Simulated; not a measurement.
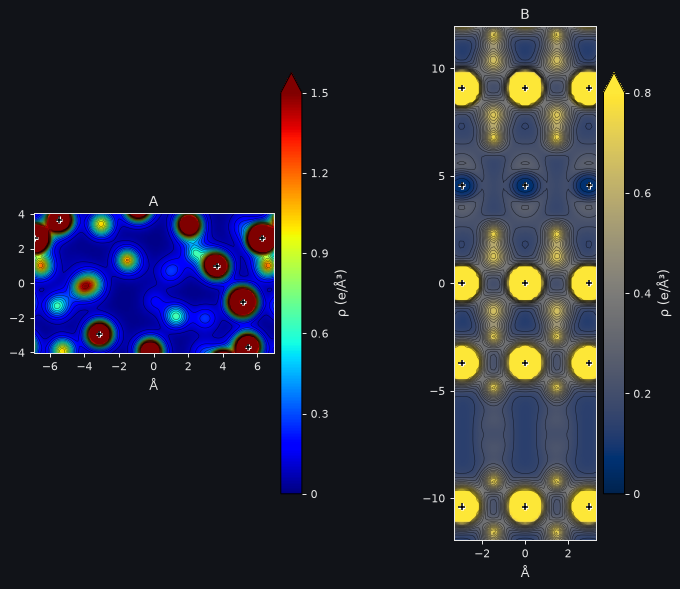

The valence electron density of 2 systems, each on a plane through atoms (crosses mark nuclei in the plane).

The calculation used DFT PBE+D3(BJ), scalar-relativistic, plane waves, PAW.

System 1: Ti4AlN3, the (100) plane of the conventional cell. Space group P6₃/mmc; computed without spin polarisation.

```
Ti Al N
1.0
     2.96025    0.00000    0.00000
    -1.48012    2.56365    0.00000
     0.00000    0.00000   23.20527
Ti Al N
8 2 6
Direct
  0.00000 0.00000 0.15491
  0.00000 0.00000 0.65491
  0.00000 0.00000 0.34509
  0.00000 0.00000 0.84509
  0.33333 0.66667 0.05393
  0.66667 0.33333 0.55393
  0.33333 0.66667 0.44607
  0.66667 0.33333 0.94607
  0.33333 0.66667 0.25000
  0.66667 0.33333 0.75000
  0.00000 0.00000 0.00000
  0.00000 0.00000 0.50000
  0.66667 0.33333 0.10583
  0.33333 0.66667 0.60583
  0.66667 0.33333 0.39417
  0.33333 0.66667 0.89417
```

System 2: SrWO4, the (111) plane of the conventional cell. Space group I4₁/a; a structure from a database of computed crystals, not necessarily the ambient phase.

```
CELL_PARAMETERS angstrom
5.44027 0.00000 0.00000
0.00000 5.44027 0.00000
0.00000 0.00000 11.98632
ATOMIC_POSITIONS crystal
Sr 0.00000 0.50000 0.25000
Sr 0.50000 0.00000 0.75000
Sr 0.00000 0.00000 0.00000
Sr 0.50000 0.50000 0.50000
W 0.50000 0.00000 0.25000
W 0.00000 0.50000 0.75000
W 0.00000 0.00000 0.50000
W 0.50000 0.50000 0.00000
O 0.73676 0.35934 0.08263
O 0.23676 0.85934 0.58263
O 0.64066 0.23676 0.33263
O 0.14066 0.73676 0.83263
O 0.35934 0.76324 0.33263
O 0.85934 0.26324 0.83263
O 0.26324 0.64066 0.08263
O 0.76324 0.14066 0.58263
O 0.23676 0.35934 0.66737
O 0.73676 0.85934 0.16737
O 0.14066 0.23676 0.41737
O 0.64066 0.73676 0.91737
O 0.35934 0.26324 0.91737
O 0.85934 0.76324 0.41737
O 0.26324 0.14066 0.16737
O 0.76324 0.64066 0.66737
```

**Match each panel to its system.**

Panel A is system 2, SrWO4: the plane holds Sr, W and O. W–O (1.80 Å): ρ at the midpoint is about 1.5 e/Å³. Panel B is system 1, Ti4AlN3: the plane holds Ti, Al and N.

Of two timed runs behind this (PBE+D3(BJ) cell relaxation; inputs of 12 to 16 atoms), the shorter needed 79 s of wall time and the longer 2.9 min, on 4 threads of Intel Xeon at 2.1 GHz (Emerald Rapids). Launch command: `dft run input.yaml --threads 4 --pin off --max-ram 10240MiB --backend cpu --events-out ev --progress --plain --runs-dir out`. The hosts were shared with other jobs. The program was a development build.
